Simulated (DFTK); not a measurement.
# InAs (P6_3mc) in DFTK: reference runs

How does InAs come out in PBEsol? The cell is run as given.

Everything below comes from runs of DFTK 0.8.2. Logs are shortened: lines on timing, memory, paths and dates and some standing lists are left out, and cuts for length are marked.

### 1 Starting point

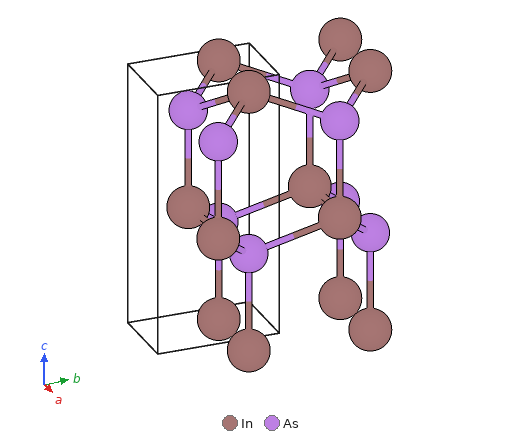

The structure, seen slightly off an axis (indium brown, arsenic purple).

Measurements of this composition are mostly on another form, of space group No. 216.

### 2 Single point, PBEsol

The input, run.jl:

```julia
using DFTK
using PseudoPotentialData
using Unitful, UnitfulAtomic
using LinearAlgebra, Printf
include("save.jl")
disable_threading()

# lattice vectors are the columns
lattice = austrip(1u"Å") * [  4.3113997005  -2.1556998503            0.0;
                      0.0   3.7337816665            0.0;
                      0.0            0.0     7.08878558]
symbols   = [:In, :In, :As, :As]
positions = [[0.3333333333, 0.6666666667, 0.00058814],
             [0.6666666667, 0.3333333333, 0.50058814],
             [0.3333333333, 0.6666666667, 0.37491186],
             [0.6666666667, 0.3333333333, 0.87491186]]
pseudopotentials = PseudoFamily("dojo.nc.sr.pbesol.v0_4_1.standard.upf")
elements = Dict(s => ElementPsp(s, pseudopotentials) for s in unique(symbols))
atoms    = [elements[s] for s in symbols]

build_model(lattice, positions; symmetries=true) =
    model_DFT(lattice, atoms, positions;
              functionals=PBEsol(),
              temperature=austrip(0.05u"eV"),
              smearing=Smearing.FermiDirac(),
              symmetries)
Ecut  = 42.0  # hartree
kgrid = [7, 7, 4]
tol   = 1e-6
to_GPa = ustrip(uconvert(u"GPa", 1u"hartree/bohr^3"))

model = build_model(lattice, positions)
basis = PlaneWaveBasis(model; Ecut, kgrid)
display(basis)
scfres = self_consistent_field(basis;
                               tol,
                               nbandsalg=AdaptiveBands(model; n_bands_converge=35))
display(scfres.energies)
@printf "Fermi level: %.6f eV\n" ustrip(auconvert(u"eV", something(scfres.εF, NaN)))
forces = compute_forces_cart(scfres)
println("Forces (eV/Å)")
for (s, f) in zip(symbols, forces)
    @printf "%-3s %12.6f %12.6f %12.6f\n" s ustrip.(auconvert.(u"eV/Å", f))...
end
stress = compute_stresses_cart(scfres)
println("Stress (GPa)")
display(round.(stress * to_GPa; digits=4))
println("Levels at the first k-point (eV): ", round.(ustrip.(auconvert.(u"eV", scfres.eigenvalues[1][1:scfres.n_bands_converge])); digits=4))
save_scf!(scfres; forces, stress)
```

Potentials or basis: dojo.nc.sr.pbesol.v0_4_1.standard.upf (PBEsol).

Launch:

```bash
$ julia --threads=1 run.jl  # save.jl only writes the numbers to a file and isn't shown; printed stress counts tension as positive; times include loading and compiling
```

Output:

```text
PlaneWaveBasis discretization:

    Ecut                 : 42.0 Ha
    fft_size             : (50, 50, 90), 225000 total points
    kgrid                : MonkhorstPack([7, 7, 4])
    num.   red. kpoints  : 196
    num. irred. kpoints  : 32

    Discretized Model(gga_x_pbe_sol+gga_c_pbe_sol, 3D):
        lattice (in Bohr)    : [8.14736   , -4.07368  , 0         ]
                               [0         , 7.05582   , 0         ]
                               [0         , 0         , 13.3959   ]
        unit cell volume     : 770.08 Bohr³

        atoms                : As₂In₂
        pseudopot. family    : PseudoFamily("dojo.nc.sr.pbesol.v0_4_1.standard.upf")

        num. electrons       : 56
        spin polarization    : none
        temperature          : 0.0018375 Ha
        smearing             : DFTK.Smearing.FermiDirac()

        terms                : Kinetic()
                               AtomicLocal()
                               AtomicNonlocal()
                               Ewald(nothing)
                               PspCorrection()
                               Hartree()
                               Xc(gga_x_pbe_sol, gga_c_pbe_sol)
                               Entropy()
n     Energy            log10(ΔE)   log10(Δρ)   Diag   Δtime
---   ---------------   ---------   ---------   ----   ------
  1   -344.4669852480                   -0.85    5.4    65.1s
  2   -344.4866889937       -1.71       -1.35    1.1    28.7s
  3   -344.4885435894       -2.73       -1.71    3.1    42.7s
  4   -344.4885938996       -4.30       -2.37    1.0    27.8s
  5   -344.4886024757       -5.07       -2.77    3.1    34.2s
  6   -344.4886044416       -5.71       -3.12    2.4    38.4s
  7   -344.4886048164       -6.43       -3.58    1.7    36.9s
  8   -344.4886048832       -7.18       -4.33    2.6    44.1s
  9   -344.4886048876       -8.36       -4.80    3.2    45.6s
 10   -344.4886048877       -9.77       -5.31    2.3    36.1s
 11   -344.4886048877      -10.81       -5.38    3.0    45.9s
 12   -344.4886048878      -11.01       -6.32    1.0    29.8s
Energy breakdown (in Ha):
    Kinetic             235.8402377
    AtomicLocal         -290.4208791
    AtomicNonlocal      -133.8892585
    Ewald               -183.2526082
    PspCorrection       7.8495737
    Hartree             106.0632313
    Xc                  -86.6788580
    Entropy             -0.0000438

    total               -344.488604887750
Fermi level: 3.796326 eV
Forces (eV/Å)
In      0.000002     0.000001     0.003437
In     -0.000000     0.000002     0.003437
As      0.000003     0.000002    -0.003526
As     -0.000000     0.000004    -0.003526
Stress (GPa)
3×3 StaticArraysCore.SMatrix{3, 3, Float64, 9} with indices SOneTo(3)×SOneTo(3):
 0.5145  -0.0     0.0
 0.0      0.5145  0.0
 0.0     -0.0     0.6129
Levels at the first k-point (eV): [-31.2943, -31.2943, -31.2917, -31.2917, -31.2917, -31.2917, -31.2847, -31.2847, -31.2844, -31.2844, -10.7087, -10.5984, -10.5951, -10.5951, -10.5771, -10.5771, -10.496, -10.496, -10.4753, -10.4753, -7.975, -6.5964, -1.9331, 2.7612, 2.7612, 3.3394, 3.6735, 3.7751, 3.7751, 4.3639, 7.4731, 7.4731, 7.7637, 9.0146, 9.0146]
```

Run time: 14 min. Hardware: 1 thread of Intel Xeon Platinum 8259CL at 2.50GHz (Skylake/Cascade Lake), shared host; peak memory 3.6 GiB.

What came out:

```
Free energy            : -9374.0125 eV
Pressure               : -0.5 GPa
Largest force          : 0.004 eV/Å
Band gap on the k mesh : none (metal or under the smearing width)
```

Forces on the atoms (eV/Å):
```
In   0.000  0.000  0.003
In   0.000  0.000  0.003
As   0.000  0.000 -0.004
As   0.000  0.000 -0.004
```

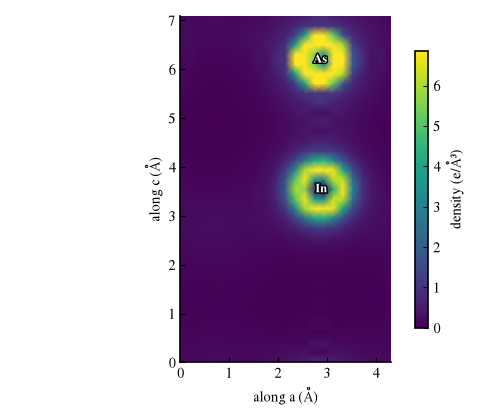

Electron density as the program wrote it (valence pseudo-density) in the ac plane at y = 0.333 (fractional), which holds In and As.

Caveat: this crystal is a semiconductor, whose small gap the functional closes, so the metal is an error of the method.
